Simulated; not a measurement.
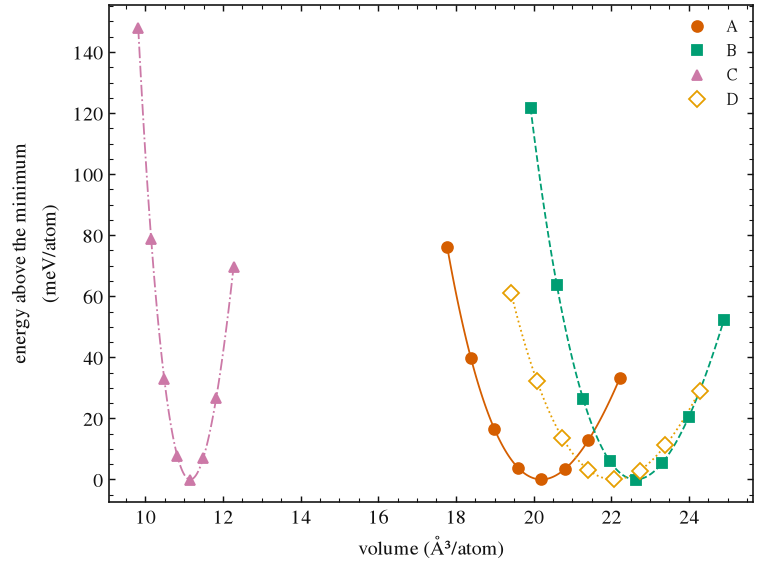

The plot gives the computed energy above the minimum against volume, with one curve for each compound, for Ag₂S, In₂Pt, Mg₂Ge and ZrO₂ (all in space group Fm-3m (No. 225)). The labels are replaced by letters.

Calculation: third-order Birch-Murnaghan fit to density functional energies at scaled volumes of the given relaxed cell, shape and atoms relaxed at each volume (as far as symmetry leaves them free); energies count from the fitted minimum; plane waves with PAW datasets, Γ-centred k mesh. Level: PBE, no spin polarisation.

- wave cutoff: 420 eV
- occupations: Gaussian

> Which letter stands for which compound?

A: Ag2S; B: In2Pt; C: ZrO2; D: Mg2Ge.

Limits of the calculation: a crossing between the sampled k points may be missed (Mg2Ge); the gap is small or closes, and spin-orbit coupling could change it (Ag2S).

Timing: 32 of the runs behind this (inputs of 3 atoms) needed 0.98 to 37 s of wall time each (median 4.8 s), on one thread of Arm Neoverse V1 or Arm Neoverse V2. The hosts were shared, and the program was a development build.
